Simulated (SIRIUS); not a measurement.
```
As Ga
1.0
     2.67506    0.00000    0.00000
     0.00000    5.26948    0.00000
     0.00000    0.00000    2.82210
As Ga
1 1
Direct
  0.00000 0.00000 0.00061
  0.00000 0.50000 0.64939
```

Space group Pmm2; a cell that goes back to a database of computed crystals (as listed there, or changed since), not necessarily the ambient phase.

Level of theory: Kohn-Sham DFT of a periodic cell, PBEsol, all-electron FP-LAPW in SIRIUS 7.12.0.

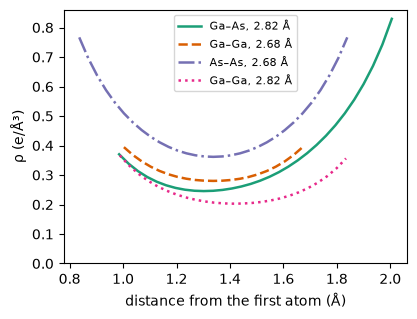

GaAs. Total electron density along straight lines between neighbouring atoms. The curves leave out the atomic cores.

Q: Compare the contacts.

A: Ga–As (2.82 Å): ρ at the midpoint is about 0.25 e/Å³.
Ga–Ga (2.68 Å): the density is about 0.28 e/Å³ at the midpoint.
As–As (2.68 Å): the density is about 0.36 e/Å³ at the midpoint.
Ga–Ga (2.82 Å): ρ at the midpoint is about 0.2 e/Å³.

Cost: the PBEsol single point behind this (2 atoms in its input) took 63 s on one thread of AMD EPYC 9R45 (Zen 5). The host was shared, so the time is rough.
